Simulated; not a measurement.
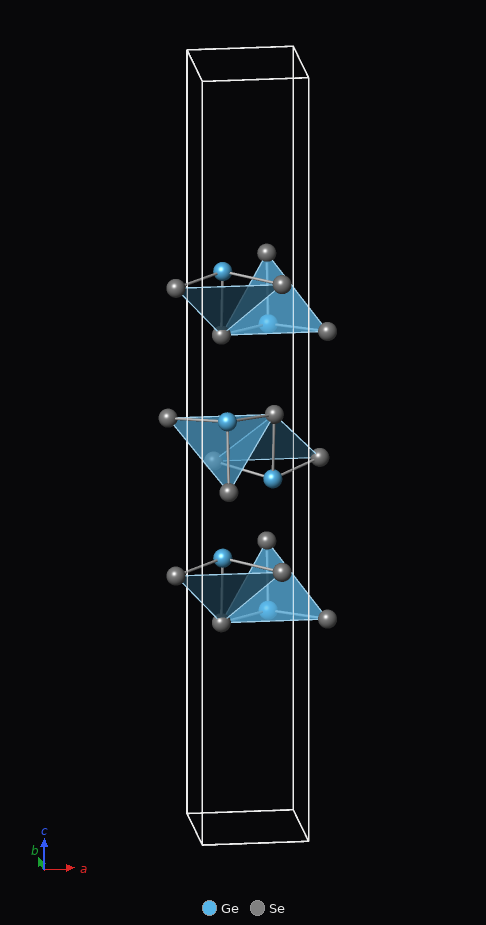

View from the side at a slight tilt, drawn as a polyhedral model. Lines trace the edges of the simulation cell. Some atoms of the next cells are drawn as well.

GeSe, a = 3.85 Å, b = 4.27 Å, c = 28.51 Å, α = 90.00°, β = 90.00°, γ = 90.00°.

Method used: DFT PBEsol, scalar-relativistic, plane waves, PAW. It ran with a kinetic-energy cutoff of 420 eV, Brillouin-zone sampling on a 9×8×1 mesh, Gaussian smearing of 0.05 eV, no spin polarisation.

Question: Metal or not?

Answer: A semiconductor at this level, with a gap of 0.74 eV on the k-mesh (the true edges may lie between mesh points, so the gap can be somewhat smaller).

Provenance: a structure based on an entry of the Crystallography Open Database, from which, or from its relaxed cell, a slab was cut. The atoms were relaxed in a fixed cell with DFT PBEsol, scalar-relativistic, plane waves, PAW.

Cost: the PBEsol relaxation behind this (12 atoms in its input) took 7.9 min of wall time on one thread of Intel Xeon 6975P-C (Granite Rapids), with a peak memory of 1.3 GiB. The host was shared, so the time is rough. The program was a development build.
